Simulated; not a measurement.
**MgO: a failed or faulty run and its cure**

System: MgO (4 atoms in the cell).
Method of the first run: DFT, PBEsol, plane waves, PAW, no spin polarisation.

The structure derives from an entry of the Crystallography Open Database. The run did not end well. Text and figures count atoms from 1; the logs count them from 0 in places.

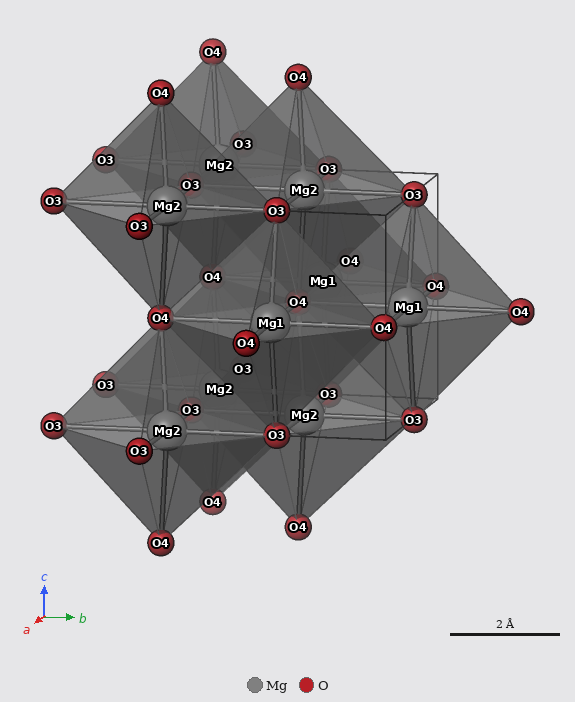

The structure as given in the input (polyhedral view of the cell 2 times as large as that of the calculation, set on its symmetry axes, seen slightly off an axis; polyhedra are completed across the faces of the cell; atoms are numbered from 1 in the order of the input). An atom can appear more than once, as a periodic image.

Input file, the first run:
```yaml
crystal:
  lattice:
    - [0.0, -2.1071057205, -2.1071057205]
    - [0.0, 2.1071057205, -2.1071057205]
    - [4.2142114411, 0.0, 0.0]
  atoms:
    - { symbol: Mg, position: [0.4822030762, 0.5177969238, 0.5] }
    - { symbol: Mg, position: [0.0177969238, -0.0177969238, 0.0] }
    - { symbol: O, position: [0.5099734196, 0.4900265804, 0.0] }
    - { symbol: O, position: [-0.0099734196, 0.0099734196, 0.5] }
basis:
  ecutwfc: 420
kpoints:
  mp_grid: { grid: [8, 8, 6] }
hamiltonian:
  xc: pbesol
scf:
  occupations: { method: gaussian, width: 0.05 }
  max_iter: 2
output:
  forces: true
  eigenvalues: true
  stress: true
```

Launched with:
```bash
dft run input.yaml --threads 2 --pin off --max-ram 5120MiB --backend cpu --events-out ev --progress --plain --runs-dir out
```

Hardware: 2 threads of Intel Xeon @ 2.50GHz (Skylake/Cascade Lake), 189 GiB of memory available, shared host.

Output, shortened to warnings, some set-up lines, iterations and results (the first run):
```
Error: did not converge after 2 iterations: dr2 = 2.38e-3 (threshold 1.00e-7), under the density mixer `msr1`, which `scf.mixing.algorithm: auto` chose by the deck's other keys (type `scf.mixing.algorithm: msr1` to keep it); raise `scf.max_iter`, which need not help a stalled SCF, or adjust the mixing (`scf.mixing`) or, under a smearing, its width (`scf.occupations.width`, in either direction: …
Basis set: ecut = 420 eV, 699 PW (Γ), exchange–correlation on 40×40×60 points (8 copies of the dense FFT grid, shifted against one another)
Symmetry: 8 space group operations
k-points: 84 of 384
Initial density: superposition of atomic densities (neutral atoms: chi_scale 0, normalization atom), corrected by the library's trained network
[...]
SCF iter   1: F=—  HF=-4951.713128 eV  |F-HF|=—  |Δ(HF+E_count)|=         —  Δρ=1.48e-2  dr2=6.49e-2  ethr=1.77e-3  ⟨swp⟩=4.4  Hψ=15926  notcnv=0
SCF iter   2: F=—  HF=-4951.694203 eV  |F-HF|=—  |Δ(HF+E_count)|=   1.89e-2  Δρ=2.52e-3  dr2=2.38e-3  ethr=2.03e-4  ⟨swp⟩=3.7  Hψ=9581  notcnv=0
Error: did not converge after 2 iterations: dr2 = 2.38e-3 (threshold 1.00e-7), under the density mixer `msr1`, which `scf.mixing.algorithm: auto` chose by the deck's other keys (type `scf.mixing.algorithm: msr1` to keep it); raise `scf.max_iter`, which need not help a stalled SCF, or adjust the …
```

Q: What went wrong, and how is the input to be mended?

A: The input was spoiled on purpose: too few SCF iterations. The cap is below what the field needs. The run did not converge: “did not converge after 2 iterations: dr2 = 2.38e-3 (threshold 1.00e-7), under the density mixer `msr1`, which `scf.mixing.algorithm: auto` chose by the deck's other keys (type `scf.mixing.algorithm: msr1` to keep it) …” Its last values aren't those of a finished run.

A run of the same system that converges differs from this input as follows (lines with − go, lines with + come):
```diff
-  max_iter: 2
```

Output, shortened to warnings, some set-up lines, iterations and results (the second run):
```
Basis set: ecut = 420 eV, 699 PW (Γ), exchange–correlation on 40×40×60 points (8 copies of the dense FFT grid, shifted against one another)
Symmetry: 8 space group operations
k-points: 84 of 384
Initial density: superposition of atomic densities (neutral atoms: chi_scale 0, normalization atom), corrected by the library's trained network
[...]
SCF iter   1: F=—  HF=-4951.713050 eV  |F-HF|=—  |Δ(HF+E_count)|=         —  Δρ=1.47e-2  dr2=6.43e-2  ethr=1.77e-3  ⟨swp⟩=5.4  Hψ=7493  notcnv=0
SCF iter   2: F=—  HF=-4951.694526 eV  |F-HF|=—  |Δ(HF+E_count)|=   1.85e-2  Δρ=2.65e-3  dr2=2.52e-3  ethr=2.01e-4  ⟨swp⟩=2.0  Hψ=2986  notcnv=0
SCF iter   3: F=—  HF=-4951.693898 eV  |F-HF|=—  |Δ(HF+E_count)|=   6.28e-4  Δρ=6.65e-4  dr2=8.39e-5  ethr=7.87e-6  ⟨swp⟩=2.1  Hψ=2377  notcnv=0
SCF iter   4: F=—  HF=-4951.693635 eV  |F-HF|=—  |Δ(HF+E_count)|=   2.62e-4  Δρ=1.22e-4  dr2=2.54e-6  ethr=2.62e-7  ⟨swp⟩=2.7  Hψ=2869  notcnv=0
SCF iter   5: F=-4951.693634 eV  HF=-4951.693634 eV  |F-HF|=3.43e-8  |Δ(HF+E_count)|=   1.19e-6  Δρ=1.92e-5  dr2=4.71e-8  ethr=7.95e-9  ⟨swp⟩=2.0  Hψ=2392  notcnv=0
SCF iter   6: F=-4951.693634 eV  HF=-4951.693634 eV  |F-HF|=7.50e-9  |Δ(HF+E_count)|=   2.91e-9  Δρ=6.04e-6  dr2=8.24e-9  ethr=1.47e-10  ⟨swp⟩=2.4  Hψ=5800  notcnv=0
SCF 1 converged in 6 iterations: F = -4951.693634 eV  dr2 = 8.24e-9
SCF converged after 6 iterations
Free energy (F): -4951.693634 eV
Harris-Foulkes:  -4951.693634 eV  (|F-HF|=7.50e-9)
Internal energy: -4951.693634 eV  (E = F + TS)
E sigma→0 (E₀):  -4951.693634 eV
Fermi energy:    10.304001 eV
--- Per-component energies (eV) ---
  E_band       = -584.930850
  E_kinetic    = 509.869364
  E_local      = -3204.161556  (includes V_loc(G=0)·N_el)
  E_nonlocal   = 287.499758
  E_hartree    = 1106.067396
  E_xc         = -207.799712
  E_vxc        = -267.752296  (∫ρ·V_xc dr)
  E_paw        = -866.162604  (= ΣΔE_a)
  E_vpaw       = -122.522500  (= ΣTr[D̂ρ^β])
  E_aug_tail   = 0.005018  (compensation charges beyond the density's cutoff)
  E_ewald      = -2577.199600
  E_core_change = 0.188300  (= ΣΔE_core)
  E_smearing   = -0.000000  (= −TS)
  E_closure    = 0.000000  (closes the sum)
  Σ components = -4951.693634   (vs F -4951.693634, Δ=0.00e0)
--- Forces (eV/Å), atoms counted from 1 ---
  atom   1  Mg     0.00000000    -0.54529240     0.00000000
  atom   2  Mg     0.00000000     0.54529240     0.00000000
  atom   3  O      0.00000000     0.19900362     0.00000000
  atom   4  O      0.00000000    -0.19900362     0.00000000
  max |Σ_I F_I| component: 2.78e-17 eV/Å
--- Stress (GPa, compression-positive) ---
        0.414344       0.000000       0.000000
        0.000000       0.316415       0.000000
        0.000000       0.000000      -0.303845
  P = ⅓ Tr σ = 0.1423 GPa (1.423 kbar)
```

The two runs side by side:

| quantity | the first run | the second run |
| --- | --- | --- |
| outcome | not converged | converged |
| free energy per atom (eV) | – | −1237.9234 |
| gap on the mesh (eV) | – | 4.59 |
| pressure (GPa) | – | 0.14 |
| volume per atom (Å³) | – | 9.36 |
| largest force (eV/Å) | – | 0.545 |
| SCF iterations | – | 6 |
| irreducible k-points | – | 84 |
| plane waves at Γ | – | 699 |
| wall time (shared host) | 3 s | 3.7 s |
